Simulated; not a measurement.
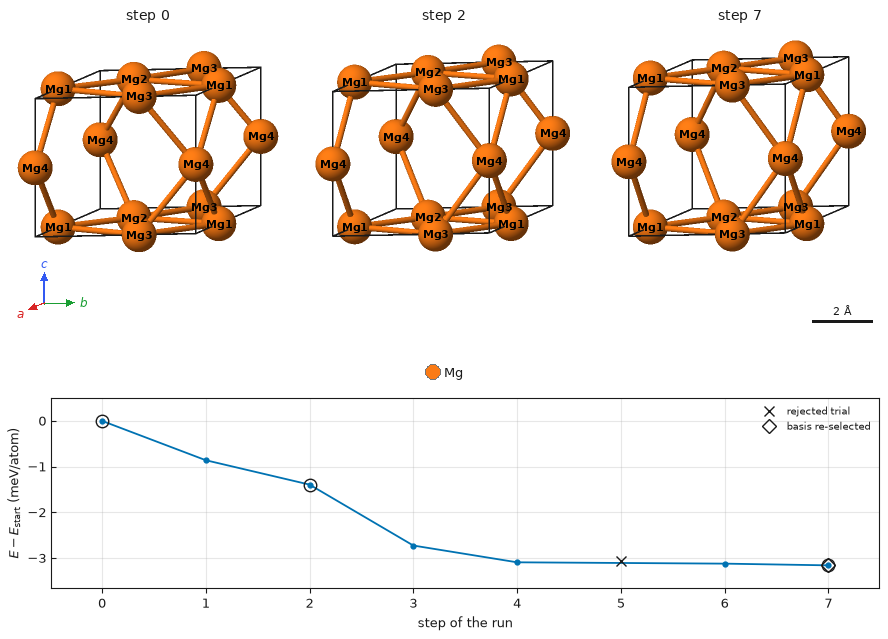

Frames of a relaxation of a crystal of Mg (set up in P-62m), marked on the history of the run. Style: ball-and-stick. Shown: the cell of the calculation, slightly off an axis.

Case: 2 of 2 Li taken out, relaxed.

Theory: DFT PBE, scalar-relativistic, plane waves, PAW.

The input:
```yaml
crystal:
  lattice:
    - [5.4242826732, 0.0, 0.0]
    - [-2.7121413366, 4.6975665923, 0.0]
    - [0.0, 0.0, 4.7267429251]
  atoms:
    - { symbol: Mg, position: [0.6467583833, 0.0, 0.0] }
    - { symbol: Mg, position: [0.3532416167, 0.3532416167, 0.0] }
    - { symbol: Mg, position: [0.0, 0.6467583833, 0.0] }
    - { symbol: Mg, position: [0.0, 0.0, 0.5] }
basis:
  ecutwfc: 420
kpoints:
  mp_grid: { grid: [6, 6, 8] }
hamiltonian:
  xc: pbe
scf:
  occupations: { method: gaussian, width: 0.1 }
output:
  forces: true
  stress: true
  eigenvalues: true
relax:
  adjacent_minimum: "off"
  f_tol: 0.025
  max_steps: 70
  cell: { stress_tol: 0.12 }
```

Run as
```bash
dft run input.yaml --threads 2 --pin off --max-ram 5120MiB --backend cpu --events-out ev --progress --plain --runs-dir out
```

> Describe the path.

The largest moves relative to the cell, 0.075 Å, are those of Mg1, Mg2 and Mg3. Mg1 goes along +a. The drawn cell changes as follows: a = b 5.424 → 5.284 Å (−2.6 %), c 4.727 → 5.090 Å (+7.7 %); the volume changes by +2.2 %. Among the contacts that change: Mg1–Mg2 3.319 → 3.103 Å, Mg1–Mg4 3.043 → 3.112 Å, Mg1–Mg2 (another image) 3.043 → 3.025 Å. Bond angles that change, for instance: Mg1–Mg4–Mg1 101.9° → 109.7°, Mg1–Mg4–Mg2 66.1° → 59.8°, Mg1–Mg4–Mg2 143.3° → 146.5°. The space group stays P-62m (No. 189). The energy falls by 3.2 meV per atom in 5 accepted moves (7 points after the start). The largest force component goes from 0.015 to 0.0026 eV/Å. The pressure goes from −0.13 to 0.00 GPa. The line search rejected the trial step at point 5 of the run, counted from 0. At 1 point the geometry stayed and the basis and grid were re-selected for the new cell (energy shift of less than 0.05 meV per atom at most each time). Energy changes below include the shifts from bases selected anew. From step 0 to 2: Mg atoms move most (0.05 Å), volume −0.7 %, energy −1.4 meV per atom. From step 2 to 7: Mg atoms move most (0.03 Å), volume +2.9 %, energy −1.8 meV per atom.

```json
{"step": "0", "E − E(0), meV/atom": "0.00", "largest force component, eV/Å": "0.0155", "pressure, GPa": "-0.13", "volume, Å³/atom": "30.110", "note": ""}
{"step": "1", "E − E(0), meV/atom": "-0.86", "largest force component, eV/Å": "0.0167", "pressure, GPa": "-0.02", "volume, Å³/atom": "30.024", "note": ""}
{"step": "2", "E − E(0), meV/atom": "-1.39", "largest force component, eV/Å": "0.0121", "pressure, GPa": "0.45", "volume, Å³/atom": "29.911", "note": ""}
{"step": "3", "E − E(0), meV/atom": "-2.73", "largest force component, eV/Å": "0.0398", "pressure, GPa": "0.08", "volume, Å³/atom": "30.726", "note": ""}
{"step": "4", "E − E(0), meV/atom": "-3.09", "largest force component, eV/Å": "0.0084", "pressure, GPa": "0.02", "volume, Å³/atom": "30.718", "note": ""}
{"step": "5", "E − E(0), meV/atom": "-3.06", "largest force component, eV/Å": "0.0257", "pressure, GPa": "0.03", "volume, Å³/atom": "30.781", "note": "rejected"}
{"step": "6", "E − E(0), meV/atom": "-3.12", "largest force component, eV/Å": "0.0026", "pressure, GPa": "0.00", "volume, Å³/atom": "30.770", "note": ""}
{"step": "7", "E − E(0), meV/atom": "-3.16", "largest force component, eV/Å": "0.0026", "pressure, GPa": "0.00", "volume, Å³/atom": "30.770", "note": "same geometry, new basis"}
```

Run time: the PBE cell relaxation behind this (4 atoms in its input) took 20 s of wall time on 2 threads of Intel Xeon Platinum 8488C (Sapphire Rapids), with a peak memory of 0.46 GiB. The host was shared with other jobs. The program was a development build.
